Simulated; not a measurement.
The coordinates of a crystal:

```cif
data_structure
_symmetry_space_group_name_H-M 'P 1'
_symmetry_Int_Tables_number 1
_cell_length_a 3.9749
_cell_length_b 3.9749
_cell_length_c 4.9060
_cell_angle_alpha 90.000
_cell_angle_beta 90.000
_cell_angle_gamma 120.000
_cell_volume 67.13
loop_
_atom_site_label
_atom_site_type_symbol
_atom_site_fract_x
_atom_site_fract_y
_atom_site_fract_z
_atom_site_occupancy
Al1 Al 0.33333 0.66667 0.19258 1
Al2 Al 0.66667 0.33333 0.80742 1
Ni1 Ni 0.33333 0.66667 0.66715 1
Ni2 Ni 0.66667 0.33333 0.29208 1
Ni3 Ni 0.00000 0.00000 0.47962 1
Ni4 Ni 0.00000 0.00000 0.97962 1
```

Characterise the structure given above.

The structure is one of AlNi2. It takes space group P3m1 (No. 156) on a primitive hexagonal lattice. Cell content 2 Al, 4 Ni; Z = 2.

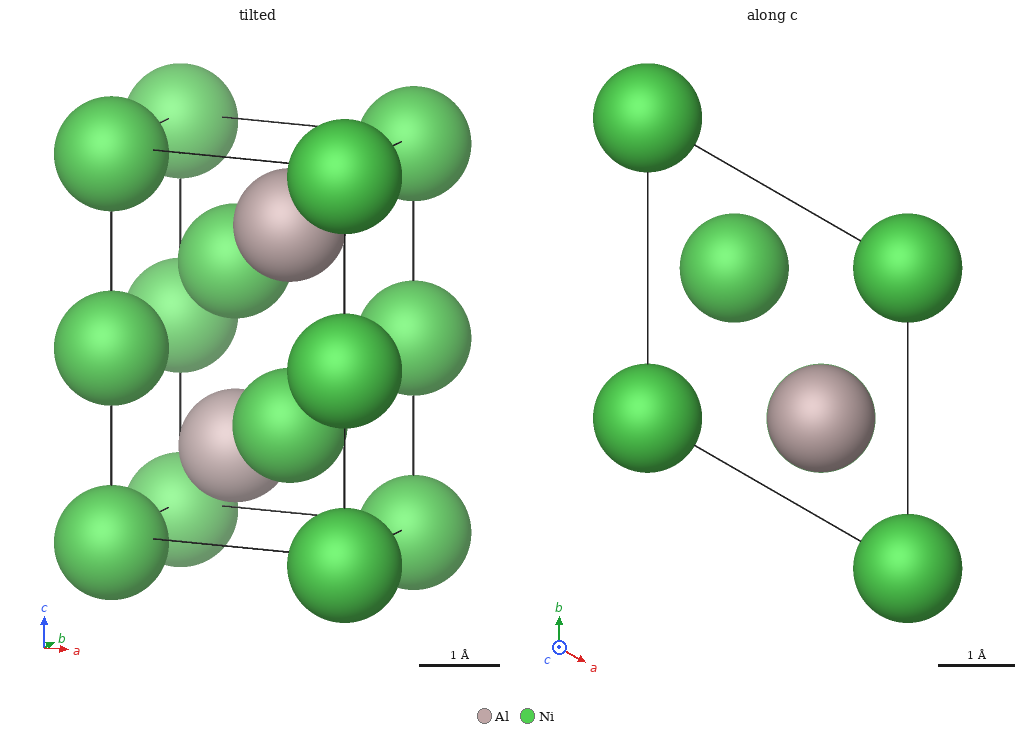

The figure gives a spheres-only picture of the atoms, viewed slightly off an axis and along the c axis. The outline marks the conventional unit cell.

The cell started as a structure listed in the Materials Project. The cell was then strained or its atoms displaced on purpose. The program was used for an electronic-structure calculation on it.

At this level of theory the run's own cell isn't at rest (force components up to 0.7 eV/Å), so its distances can differ from those at equilibrium, the more so the softer the solid.

The PBEsol single point behind this (6 atoms in its input) took 55 s of wall time on one thread of Arm Neoverse V2, with a peak memory of 0.56 GiB. Launch command: `dft run input.yaml --threads 1 --pin off --max-ram 2560MiB --backend cpu --events-out ev --progress --plain --runs-dir out`. The host was shared, so the time is rough. The program was a development build.
